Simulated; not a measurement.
SbSI: band-structure calculation (part 2 of 2)

SbSI (12 atoms in the cell); DFT, HSE06, plane waves, PAW, no spin polarisation; cutoff 420 eV, 2×2×4 k-mesh, fixed occupations. The structure derives from a Materials Project entry. The geometry comes from this level: r2scan-rvv10.

Geometry of the input (Å; fractional positions):
```
8.6249  0.0000  0.0000
0.0000  10.2382  0.0000
0.0000  0.0000  4.0866
Sb 0.6175  0.3761  0.2698
Sb 0.3825  0.6239  0.7698
Sb 0.8825  0.8761  0.7698
Sb 0.1175  0.1239  0.2698
S  0.3458  0.4551  0.2698
S  0.6542  0.5449  0.7698
S  0.1542  0.9551  0.7698
S  0.8458  0.0449  0.2698
I  0.0094  0.6733  0.2698
I  0.9906  0.3267  0.7698
I  0.4906  0.1733  0.7698
I  0.5094  0.8267  0.2698
```

```
hybrid outer 3: dexx = +4.965e-9 eV, tail = 3.88e-9 eV, Δε = 3.23e-5 eV (about 6.70e-6 eV left of the loop's levels), ΔF = 2.51e-4 eV/Å (tail 2.34e-4)
NSCF: frozen V_eff on 11 k-points
hybrid SCF converged: 3 outer / 17 inner (+4 warm-up), last move |dexx| = 4.97e-9 eV, tail = 3.88e-9 eV
Stability not checked: this state was not tested for a lower state beside it, because the functional holds exact exchange (a hybrid, or Hartree-Fock), whose exchange loop this test does not read (fock_operator; see scf.lower_state_search)
Free energy (F): -59638.914693 eV
Frozen-core exchange: fock
Harris-Foulkes:  -59638.914693 eV  (|F-HF|=4.37e-11)
Internal energy: -59638.914693 eV  (E = F + TS)
E sigma→0 (E₀):  -59638.914693 eV
Fermi energy:    6.072151 eV
--- Per-component energies (eV) ---
  E_band       = -2571.647385
  E_kinetic    = 1998.053325
  E_local      = -15328.487244  (includes V_loc(G=0)·N_el)
  E_nonlocal   = 1192.119500
  E_hartree    = 7381.883756
  E_xc         = -1168.261967
  E_vxc        = -1001.610637  (∫ρ·V_xc dr)
  E_exx        = -407.032340  (= α·E_x^exact, valence–valence)
  E_paw        = -39875.750106  (= ΣΔE_a)
  E_vpaw       = -3381.425251  (= ΣTr[D̂ρ^β])
  E_aug_tail   = -0.000028  (compensation charges beyond the density's cutoff)
  E_ewald      = -13429.737354
  E_core_change = -1.702236  (= ΣΔE_core)
  E_smearing   = -0.000000  (= −TS)
  E_closure    = -0.000001  (closes the sum)
  Σ components = -59638.914693   (vs F -59638.914693, Δ=0.00e0)
--- Forces (eV/Å), atoms counted from 1 ---
  atom   1  Sb    -0.17844367     0.07666958     0.00000000
  atom   2  Sb     0.17844367    -0.07666958     0.00000000
  atom   3  Sb     0.17844367     0.07666958     0.00000000
  atom   4  Sb    -0.17844367    -0.07666958     0.00000000
  atom   5  S      0.18937762     0.06718430     0.00000000
  atom   6  S     -0.18937762    -0.06718430     0.00000000
  atom   7  S     -0.18937762     0.06718430     0.00000000
  atom   8  S      0.18937762    -0.06718430     0.00000000
  atom   9  I     -0.01076357     0.14195598     0.00000000
  atom  10  I      0.01076357    -0.14195598     0.00000000
  atom  11  I      0.01076357     0.14195598     0.00000000
  atom  12  I     -0.01076357    -0.14195598     0.00000000
  max |Σ_I F_I| component: 2.78e-17 eV/Å
--- Stress (GPa, compression-positive) ---
        0.191755       0.000000       0.000000
        0.000000       0.186848       0.000000
        0.000000       0.000000      -0.036865
  P = ⅓ Tr σ = 0.1139 GPa (1.139 kbar)
--- Band table (eV; the first three rows and the last of 12) ---
  k-point 0: bands = ["-40.3979", "-40.3979", "-40.3978", "-40.3978", "-40.3977", "-40.3977", "-40.3976", "-40.3976", "-40.3268", "-40.3268", "-40.3265", "-40.3264", "-40.2966", "-40.2966", "-40.2965", "-40.2965", "-40.2825", "-40.2825", "-40.2824", "-40.2824", "-25.1826", "-25.1825", "-25.1819", "-25.1818", "-25.1765", "-25.1765", "-25.1759", "-25.1759", "-25.1144", "-25.1144", "-25.1063", "-25.1063", "-25.0967", "-25.0967", "-25.0936", "-25.0934", "-25.0896", "-25.0894", "-25.0864", "-25.0863", "-9.1835", "-8.9996", "-7.1423", "-7.1230", "-6.9066", "-6.7844", "-6.6647", "-6.6557", "-3.4621", "-3.0898", "-1.6776", "-1.1769", "1.6164", "1.6214", "2.1614", "2.3709", "2.7587", "2.8194", "2.9061", "3.2966", "4.1262", "4.1639", "4.2505", "4.6317", "4.6561", "4.7732", "4.8792", "4.9472", "5.0305", "5.0376", "5.2090", "5.2517", "5.3741", "5.5528", "5.6069", "5.8700", "8.7097", "8.7713", "9.0731", "9.3316", "9.4010", "9.6609", "9.7722"]
  k-point 1: bands = ["-40.3980", "-40.3980", "-40.3977", "-40.3977", "-40.3974", "-40.3974", "-40.3973", "-40.3973", "-40.3268", "-40.3267", "-40.3265", "-40.3265", "-40.2967", "-40.2967", "-40.2966", "-40.2966", "-40.2823", "-40.2823", "-40.2822", "-40.2822", "-25.1851", "-25.1851", "-25.1847", "-25.1847", "-25.1730", "-25.1730", "-25.1726", "-25.1726", "-25.1121", "-25.1121", "-25.1067", "-25.1067", "-25.0985", "-25.0984", "-25.0947", "-25.0947", "-25.0872", "-25.0871", "-25.0861", "-25.0860", "-8.7603", "-8.5955", "-7.1109", "-7.0939", "-6.7097", "-6.5740", "-6.4913", "-6.4561", "-3.6081", "-3.4435", "-2.0257", "-1.7729", "1.2122", "1.3795", "1.4344", "1.9046", "1.9628", "2.5937", "3.0647", "3.1239", "3.1402", "3.3507", "3.4581", "3.7268", "4.1857", "4.3360", "4.4256", "4.6966", "5.0152", "5.1444", "5.2663", "5.3696", "5.7020", "5.8280", "5.8339", "6.0722", "8.9100", "9.4150", "9.4312", "9.6011", "9.7232", "9.7240", "10.2624"]
  k-point 2: bands = ["-40.3979", "-40.3979", "-40.3979", "-40.3979", "-40.3970", "-40.3970", "-40.3970", "-40.3970", "-40.3267", "-40.3267", "-40.3266", "-40.3266", "-40.2967", "-40.2967", "-40.2967", "-40.2967", "-40.2820", "-40.2820", "-40.2820", "-40.2820", "-25.1875", "-25.1875", "-25.1875", "-25.1875", "-25.1696", "-25.1696", "-25.1696", "-25.1696", "-25.1085", "-25.1085", "-25.1084", "-25.1084", "-25.0982", "-25.0982", "-25.0981", "-25.0981", "-25.0852", "-25.0852", "-25.0851", "-25.0851", "-7.7352", "-7.7352", "-7.6507", "-7.6507", "-6.3767", "-6.3767", "-6.2929", "-6.2929", "-3.1838", "-3.1838", "-3.1446", "-3.1446", "0.9394", "0.9394", "0.9682", "0.9682", "2.3514", "2.3514", "2.7019", "2.7019", "3.3793", "3.3793", "3.3895", "3.3895", "4.2474", "4.2474", "4.5940", "4.5940", "4.6334", "4.6334", "5.0851", "5.0851", "5.0944", "5.0944", "5.4530", "5.4530", "9.2489", "9.2489", "10.2808", "10.2808", "10.4636", "10.4636", "10.4843"]
  k-point 11: bands = ["-40.3979", "-40.3979", "-40.3979", "-40.3979", "-40.3970", "-40.3970", "-40.3970", "-40.3970", "-40.3266", "-40.3266", "-40.3266", "-40.3266", "-40.2967", "-40.2967", "-40.2967", "-40.2967", "-40.2820", "-40.2820", "-40.2820", "-40.2820", "-25.1875", "-25.1875", "-25.1875", "-25.1875", "-25.1696", "-25.1696", "-25.1696", "-25.1696", "-25.1084", "-25.1084", "-25.1084", "-25.1084", "-25.0981", "-25.0981", "-25.0981", "-25.0981", "-25.0852", "-25.0852", "-25.0852", "-25.0852", "-7.6898", "-7.6898", "-7.6898", "-7.6898", "-6.3436", "-6.3436", "-6.3436", "-6.3436", "-3.1612", "-3.1612", "-3.1612", "-3.1612", "1.0617", "1.0617", "1.0617", "1.0617", "2.4583", "2.4583", "2.4583", "2.4583", "3.2385", "3.2385", "3.2385", "3.2385", "4.3201", "4.3201", "4.3201", "4.3201", "4.8181", "4.8181", "4.8181", "4.8181", "5.5630", "5.5630", "5.5630", "5.5630", "9.3998", "9.3998", "9.3998", "9.3998", "10.5215", "10.5215", "10.5215"]
```

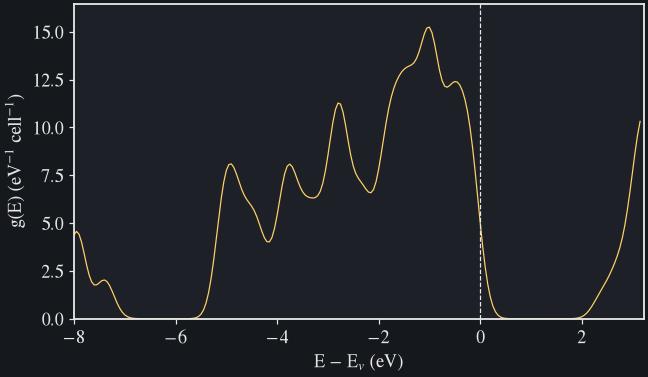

Fig. 1: Density of states (the curve is built from the levels of the k mesh with Gaussians 0.4 eV wide, which also blur the band edges), with energies from the valence-band top. There is a gap of 2.33 eV on the k-point mesh. Small ripples come from the finite k-point mesh.

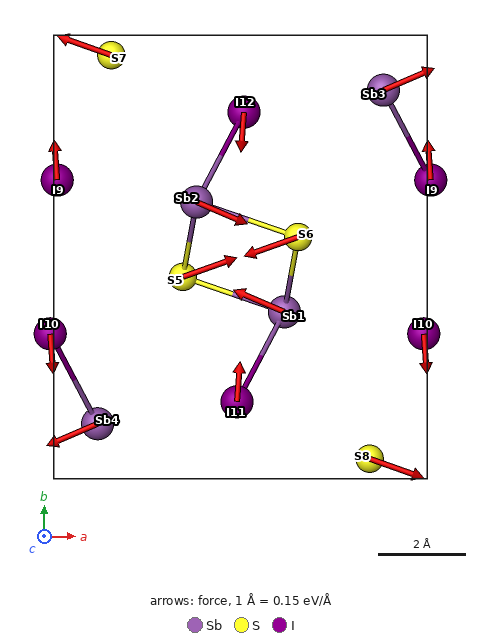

Fig. 2: Forces on the atoms as red arrows (ball-and-stick view of the cell of the calculation, along the c axis; atoms are numbered from 1 in the order of the input). The largest act on all 4 S atoms (0.20 eV/Å); all 4 Sb atoms (0.19 eV/Å); all 4 I atoms (0.14 eV/Å). The geometry is not a stationary point of this energy.

### Summary

| quantity | value |
| --- | --- |
| outcome | converged |
| space group (tolerance 0.01 Å) | Pnma (62) |
| electrons treated | 152 |
| free energy | −59638.9147 eV |
| Fermi energy | 6.072 eV |
| gap on the k-point mesh | 2.33 eV |
| pressure | 0.11 GPa |
| largest force (length of the vector) | 0.201 eV/Å |
| hardware | 4 threads of Arm Neoverse V1, 24 GiB of memory available, shared host |
| wall time | 7.7 min (CPU time 28 min) |
| peak memory | 6.3 GiB |

### Notes

The program warns: the exchange loop's threshold is looser than advised for the stress; the SCF threshold is looser than advised for the printed stress. Spin-orbit coupling is left out, which matters for I and Sb.
